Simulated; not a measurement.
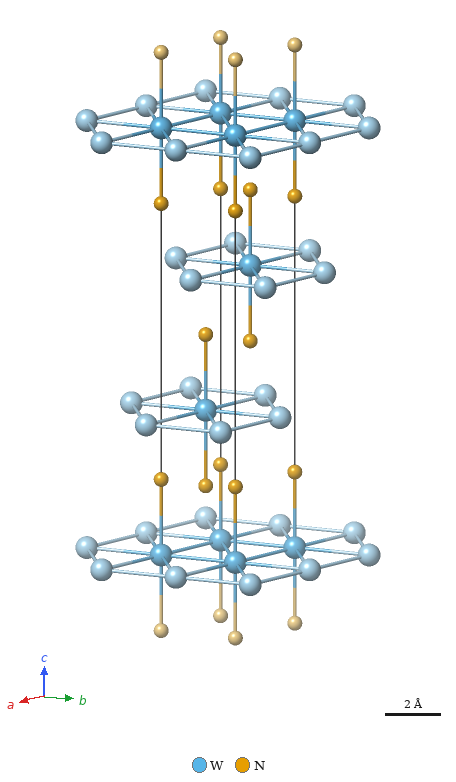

Fig. 1: The input geometry (ball-and-stick view of the cell 3 times as large as that of the calculation, set on its symmetry axes, seen at an oblique angle; neighbours outside the cell are drawn fainter). An atom can appear more than once, as a periodic image.

# Single-point calculation of WN$_{2}$

The run: single-point calculation of WN$_{2}$ (R-3m, 3 atoms in the cell). Method and program: DFT PBE, scalar-relativistic, plane waves, PAW, no spin polarisation.

The structure derives from an entry of the Crystallography Open Database.

**The input**
```yaml
crystal:
  lattice:
    - [1.4449992782, 0.8342707223, 5.4666700679]
    - [-1.4449992782, 0.8342707223, 5.4666700679]
    - [0.0, -1.6685414444, 5.4666700679]
  atoms:
    - { symbol: W, position: [0.0, 0.0, 0.0] }
    - { symbol: "N", position: [0.177, 0.177, 0.177] }
    - { symbol: "N", position: [0.823, 0.823, 0.823] }
basis:
  ecutwfc: 420
kpoints:
  mp_grid: { grid: [9, 9, 9] }
hamiltonian:
  xc: pbe
scf:
  occupations: { method: gaussian, width: 0.1 }
output:
  forces: true
  stress: true
  eigenvalues: true
```

Hardware: 4 threads of Arm Neoverse V1, 24 GiB of memory available, shared host.

Launch command:
```bash
dft run input.yaml --threads 4 --pin off --max-ram 9216MiB --backend cpu --events-out ev --progress --plain --runs-dir out
```

**The program's output**
```
basis.fft_grid_basis auto: the FFT boxes are laid along the combinations [[1, 0, -1], [0, 1, -1], [0, 0, 1]] of the cell's own vectors, 2.890, 2.890 and 5.716 Å long. The dense box has 20×20×40 points. Along the cell's own vectors, as sized, it would have 40×40×40, 4.00 times as many. Of the 12 symmetry operations that the crystal satisfies within crystal.symmetry.tolerance (time reversal apart; of a slab, those that keep its plane) the dense box along the cell's own vectors carries 12, and the one as laid loses 8 of those. basis.fft_grid_basis: typed keeps the cell's own vectors: state it where this run's energies or levels are differenced outside the engine with another run's, or held beside a run that keeps those vectors.
Engine: dft, aarch64-unknown-linux-gnu
Pseudopotentials: kind: paw
Pseudopotential: W, paw, valence charge 14, recommended cutoff 420 eV (normal), W.paw
Pseudopotential: N, paw, valence charge 5, recommended cutoff 420 eV (normal), N.paw
Functional definition: PBE
  parameter kappa = 0.804
  parameter beta = 0.06672455060314922
  exchange = pbe_x(kappa = kappa, mu = beta*pi^2/3)
  correlation = pbe_c(beta = beta)
Crystal: 3 atoms, lattice volume = 39.541 Å³
Basis set: ecut = 420 eV, 781 PW (Γ), FFT grids on a1−a3, a2−a3, a3, exchange–correlation on 40×40×80 points (8 copies of the dense FFT grid, shifted against one another)
Bands: 16, of which v1, the nominal top of the filled ones, is band 12 counted from 1 (11 counted from 0)
Symmetry: 12 space group operations
Space group: R-3m (ITA 166), of the structure as read, at distance tolerance 3.4e-5 Å
k-points: 85 of 729
Non-local potential: W, projectors of the file, l = 0: 3, l = 1: 2, l = 2: 2, l = 3: 1
Non-local potential: N, projectors of the file, l = 0: 2, l = 1: 2, l = 2: 1
PAW form: soft (Blöchl's): semilocal exchange-correlation on the pseudo side does not see the compensation charge
PAW one-centre angular grid: W, 590 points (default); XC on 64 Gauss nodes
PAW one-centre angular grid: N, 110 points (default); XC on 64 Gauss nodes
Initial density: superposition of atomic densities (neutral atoms: chi_scale 0, normalization atom), corrected by the library's trained network
Initial wavefunctions: pseudopotential atomic-orbital guess
Functional: x = pbe(κ = 0.804, μ = 0.2195149727645171), c = pbe(β = 0.06672455060314922)
SCF iter   1: F=—  HF=-11144.389271 eV  |F-HF|=—  |Δ(HF+E_count)|=         —  Δρ=1.57e-2  dr2=2.15e-1  ethr=1.77e-3  ⟨swp⟩=5.1  Hψ=5873  notcnv=0
preconditioner: auto → none  [metal: Δε(μ)=0.014 eV  Ē_g=8.111 eV  σ=0.100 eV  W_gap=0.08  n_scr=4 (ndim 8)  ℏωp=23.6 eV  f_vac=0.000  D(μ)=1.48/eV (n_scr^D=10)  sad-step TF]
SCF iter   2: F=—  HF=-11144.382663 eV  |F-HF|=—  |Δ(HF+E_count)|=   6.61e-3  Δρ=1.13e-2  dr2=1.57e-1  ethr=8.96e-4  ⟨swp⟩=1.0  Hψ=2040  notcnv=0
SCF iter   3: F=—  HF=-11144.368422 eV  |F-HF|=—  |Δ(HF+E_count)|=   1.42e-2  Δρ=3.32e-3  dr2=3.37e-3  ethr=6.56e-4  ⟨swp⟩=1.1  Hψ=1410  notcnv=0
SCF iter   4: F=—  HF=-11144.368341 eV  |F-HF|=—  |Δ(HF+E_count)|=   8.12e-5  Δρ=7.38e-4  dr2=3.17e-4  ethr=1.40e-5  ⟨swp⟩=1.0  Hψ=1893  notcnv=0
SCF iter   5: F=—  HF=-11144.368342 eV  |F-HF|=—  |Δ(HF+E_count)|=   1.21e-6  Δρ=2.23e-4  dr2=1.43e-5  ethr=1.32e-6  ⟨swp⟩=1.0  Hψ=1362  notcnv=0
SCF iter   6: F=—  HF=-11144.368347 eV  |F-HF|=—  |Δ(HF+E_count)|=   5.38e-6  Δρ=5.48e-5  dr2=5.24e-7  ethr=5.98e-8  ⟨swp⟩=2.2  Hψ=2285  notcnv=0
SCF iter   7: F=-11144.368348 eV  HF=-11144.368348 eV  |F-HF|=2.83e-9  |Δ(HF+E_count)|=   1.41e-7  Δρ=8.43e-6  dr2=1.33e-8  ethr=4.17e-10  ⟨swp⟩=5.2  Hψ=5666  notcnv=0
SCF 1 converged in 7 iterations: F = -11144.368348 eV  dr2 = 1.33e-8
  greatest PAW one-centre occupation: 0.999 electrons in one spin orbital (limit 2), on the W atom at site 0 (counted from 0), in its partial waves of l = 0
```

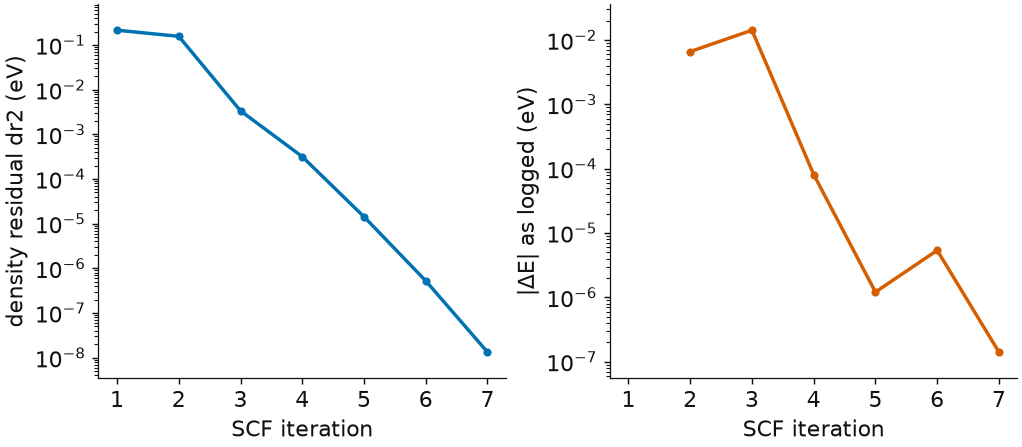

Fig. 2: Convergence of the self-consistent field: density residual dr2 and size of the energy change against the SCF iteration. The residual falls at every step.

```
SCF converged after 7 iterations
Free energy (F): -11144.368348 eV
Harris-Foulkes:  -11144.368348 eV  (|F-HF|=2.83e-9)
Internal energy: -11144.356854 eV  (E = F + TS)
E sigma→0 (E₀):  -11144.362601 eV
Entropy (-TS):   -0.011494 eV (-3.831 meV/atom)
Fermi energy:    11.771303 eV
--- Per-component energies (eV) ---
  E_band       = -199.520535
  E_kinetic    = 685.402110
  E_local      = -1247.215761  (includes V_loc(G=0)·N_el)
  E_nonlocal   = 96.223823
  E_hartree    = 402.766972
  E_xc         = -379.095153
  E_vxc        = -380.856983  (∫ρ·V_xc dr)
  E_paw        = -8812.954518  (= ΣΔE_a)
  E_vpaw       = -158.609255  (= ΣTr[D̂ρ^β])
  E_aug_tail   = 0.000090  (compensation charges beyond the density's cutoff)
  E_ewald      = -1889.484417
  E_smearing   = -0.011494  (= −TS)
  E_closure    = 0.000000  (closes the sum)
  Σ components = -11144.368348   (vs F -11144.368348, Δ=0.00e0)
--- Forces (eV/Å), atoms counted from 1 ---
  atom   1  W      0.00000000     0.00000000     0.00000000
  atom   2  N      0.00000000     0.00000000     0.38233315
  atom   3  N      0.00000000    -0.00000000    -0.38233315
  max |Σ_I F_I| component: 5.55e-17 eV/Å
--- Stress (GPa, compression-positive) ---
      -19.681697       0.000000       0.000000
        0.000000     -19.681697       0.000000
        0.000000       0.000000     -17.342213
  P = ⅓ Tr σ = -18.9019 GPa (-189.019 kbar)
--- Band table (eV; the first three rows and the last of 85) ---
  k-point 0: bands = ["-62.6719", "-27.1630", "-26.3013", "-26.3013", "-8.3554", "3.6496", "5.4324", "6.5891", "6.5891", "7.3881", "10.7791", "11.4870", "11.4870", "13.7451", "14.0965", "14.0965"]
  k-point 1: bands = ["-62.6653", "-27.1513", "-26.3911", "-26.3223", "-8.1489", "3.2213", "5.2615", "5.9423", "6.3168", "8.9988", "10.9451", "11.1371", "11.8847", "13.0749", "13.4010", "13.9729"]
  k-point 2: bands = ["-62.6485", "-27.1214", "-26.6137", "-26.3750", "-7.5420", "1.4626", "5.1549", "5.7286", "7.1438", "10.1312", "10.5194", "11.3491", "11.9306", "12.6832", "13.0171", "13.6969"]
  k-point 84: bands = ["-62.6653", "-27.1518", "-26.3911", "-26.3223", "-8.1121", "2.8374", "4.6684", "6.3297", "7.0220", "8.8572", "11.0359", "11.4322", "11.8572", "13.4348", "13.7238", "13.9264"]
```

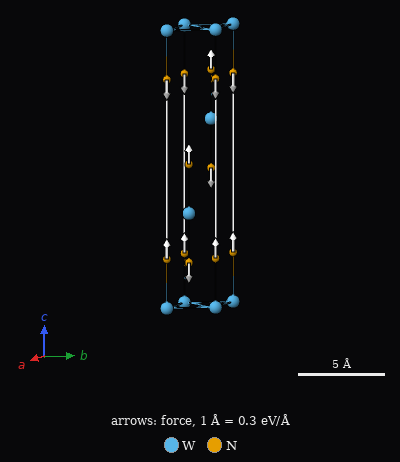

Fig. 3: Forces on the atoms as white arrows (ball-and-stick view of the cell 3 times as large as that of the calculation, set on its symmetry axes, seen slightly off an axis). The largest act on N2, N3 (0.38 eV/Å). Atoms are counted from 1 in the order of the input and aren't labelled in the picture. The geometry is not a stationary point of this energy.

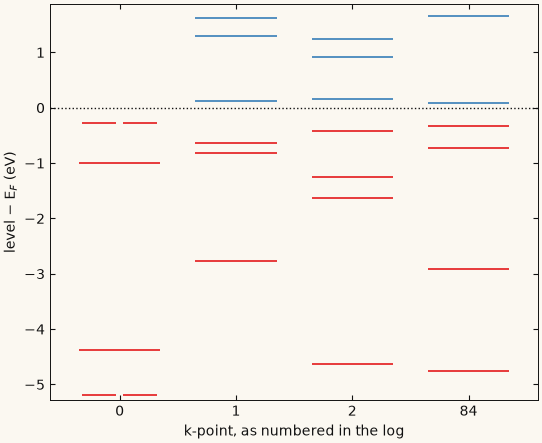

Fig. 4: Kohn–Sham levels near the Fermi level (dotted) at the few k-points that the log prints; levels within 0.02 eV of each other stand side by side. The system is metallic on the full mesh.

**Results in brief**

```tsv
quantity	value
outcome	converged
space group (tolerance 0.01 Å)	R-3m (166)
electrons treated	24
free energy	−11144.3683 eV
Fermi energy	11.771 eV
gap on the k-point mesh	none (metallic)
pressure	−18.90 GPa
largest force (length of the vector)	0.382 eV/Å
wall time	1.4 s (CPU time 3.5 s)
peak memory	0.35 GiB
```

**Remarks**

Spin–orbit coupling is left out, which matters for W. The cell is under a tension of 18.9 GPa at this level, so it is not at its equilibrium volume.
